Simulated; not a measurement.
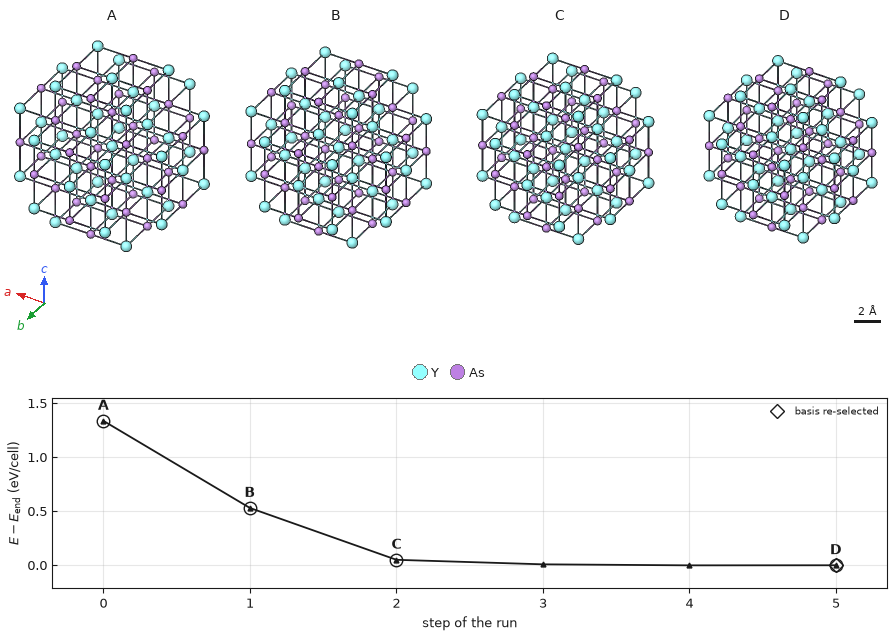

Frames of a relaxation of a crystal of YAs (a generated structure, set up in Fm-3m) (coarse preliminary run), marked on the history of the run. The picture is a ball-and-stick view of the conventional cell (4 times the calculation's cell), seen from a free direction. Lengths and directions refer to the drawn axes.

Case: Sb → Y on all its sites, cell and atoms relaxed.

Computed with an electronic-structure code, DFT PBEsol, scalar-relativistic, plane waves, PAW. Set-up: plane-wave cutoff 420 eV; k-point mesh 6 × 6 × 6; occupations gaussian; smearing width 0.1 eV; no spin polarisation; cell and atoms relaxed; force threshold 0.05 eV/Å; at most 60 steps.

Q: What happens along the run?

A: After 4 accepted moves (5 points after the start) the energy has fallen by 1.337 eV per cell of the calculation. All forces vanish by symmetry, so only the cell relaxes. Pressure: −14.45 GPa at the start and −0.21 GPa at the end. The SCF was repeated once at an unchanged geometry on a basis and grid sized afresh for the cell, which shifted the energy by 0.8 meV per cell of the calculation at most. The atoms keep their places relative to the cell (all moves are under 0.005 Å). The volume changes by −31.0 %, with a = b = c 6.515 → 5.756 Å (−11.6 %). Near-neighbour distances that change, for instance: As–Y 3.257 → 2.878 Å. The space group stays Fm-3m (No. 225). From step 0 to 1: volume −13.9 %, energy −0.807 eV per cell of the calculation. From step 1 to 2: volume −14.6 %, energy −0.480 eV per cell of the calculation. From step 2 to 5: volume −6.2 %, energy −50.6 meV per cell of the calculation.

```
step  E − E(0), meV/atom  pressure, GPa  volume, Å³/atom                      note
   0                0.00         -14.45           34.564                          
   1             -403.28         -11.82           29.752                          
   2             -643.25          -4.78           25.409                          
   3             -664.20           2.40           23.123                          
   4             -668.93          -0.20           23.839                          
   5             -668.55          -0.21           23.839  same geometry, new basis
```

Timing: the PBEsol cell relaxation behind this (2 atoms in its input) took 15 s (wall time) on one thread of Arm Neoverse V1, with a peak memory of 0.36 GiB. Launch command: `dft run input.yaml --threads 1 --pin off --max-ram 2560MiB --backend cpu --events-out ev --progress --plain --runs-dir out`. The host was shared with other jobs. The program was a development build.
